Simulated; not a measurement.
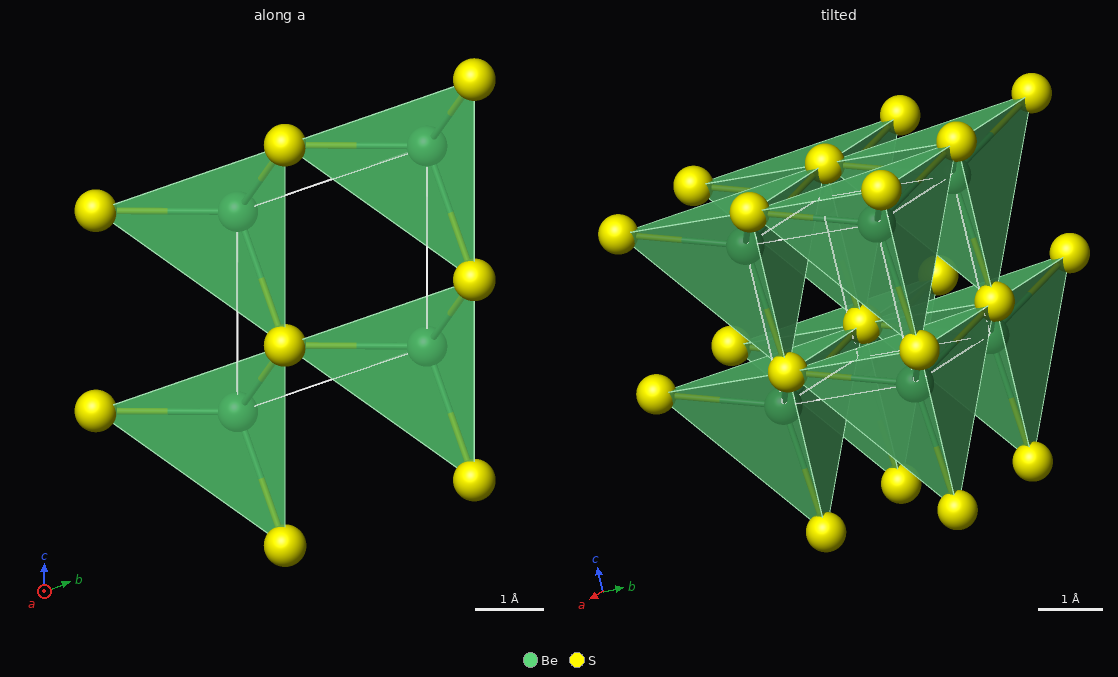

Crystal structure, polyhedral style, seen along the a axis and slightly off an axis. The frame is the simulation cell; atoms at its boundary are shown with their periodic copies. A few atoms beyond the faces are included.

Full input:
```yaml
crystal:
  lattice:
    - [0.0, 2.4676566368, 2.4343066359]
    - [2.4343066359, 0.0, 2.4343066359]
    - [2.4343066359, 2.4676566368, 0.0]
  atoms:
    - { symbol: Be, position: [0.0, 0.0, 0.0] }
    - { symbol: S, position: [0.25, 0.25, 0.25] }
kpoints:
  mp_grid: { grid: [10, 10, 10] }
  band_path:
    path:
      - [0.0, 0.0, 0.0]
      - [-0.5, -0.5, 0.0]
      - [-0.375, -0.375, 0.25]
      - [-0.375, 0.0, 0.375]
      - [0.0, 0.0, 0.5]
      - [-0.5, -0.25, 0.25]
      - [-0.0375, 0.0, 0.0375]
      - [0.0, 0.5, 0.5]
    npoints: 1
hamiltonian:
  xc: r2scan
scf:
  occupations: { method: fixed }
  n_extra_bands: 4
output:
  forces: true
  stress: true
  eigenvalues: true
  write_density: true
  write_potential: true
  elf: true
  volumetric_format: npy
```
Run as:
```sh
dft run input.yaml --threads 4 --pin off --max-ram 4608MiB --backend cpu --events-out ev --progress --plain --runs-dir out
```

Run with an electronic-structure code, DFT, r2SCAN, plane waves, PAW and these settings: an energy cutoff of 500 eV, k-grid 10×10×10, no spin polarisation.

**Classify it as metallic or gapped, with the value.**

An insulator at this level, with a gap of 3.56 eV, indirect; the smallest direct gap is 6.19 eV.

**Under what pressure is the structure?**

The computed pressure is -1.3 GPa (stretched: it would shrink). The stress isn't hydrostatic: its largest component is 2.2 GPa in size.

It goes back to a structure based on an entry of the Crystallography Open Database. The cell was then strained or its atoms displaced on purpose. A calculation with the program used it as input.

Timing: the r2SCAN single point behind this (2 atoms in its input) took 0.73 s of wall time on 4 threads of AMD EPYC 9R45 (Zen 5), with a peak memory of 0.48 GiB. The host was shared with other jobs. The program was a development build.
